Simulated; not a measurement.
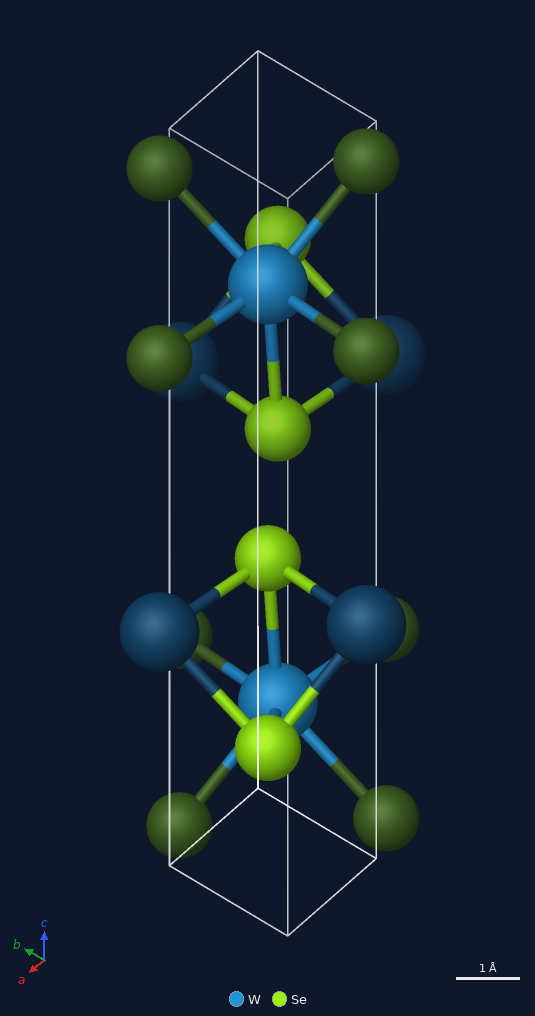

The image is a ball-and-stick drawing of a crystal, viewed from a general direction. The frame is the conventional unit cell; atoms at its boundary are shown with their periodic copies. Outside the box, the atoms bonded to those within are drawn, in fainter colours.

Notes on the structure:

Chemical formula WSe₂. The lattice is primitive hexagonal and the space group P6_3/mmc (No. 194). This arrangement goes by the name 2H molybdenite (MoS₂) type. Atoms per cell: 6 (2 W, 4 Se). Each W has six Se in a trigonal prismatic arrangement at about 2.5 Å. Se is coordinated by three W in a trigonal pyramidal arrangement at about 2.5 Å. Some metal-metal contacts may not be counted. The contacts within bonding distance build WSe2 layers parallel to (001).

It goes back to a structure listed in the Materials Project. Later steps of the study changed the cell or its atoms. The atoms were relaxed in a fixed cell with the program, DFT PBE+D3(BJ), scalar-relativistic, plane waves, PAW.

The PBE+D3(BJ) relaxation behind this (6 atoms in its input) took 61 s of wall time on one thread of Arm Neoverse V1, with a peak memory of 0.5 GiB. The command was `dft run input.yaml --threads 1 --pin off --max-ram 2560MiB --backend cpu --events-out ev --progress --plain --runs-dir out`. The host was shared, and the program was a development build.
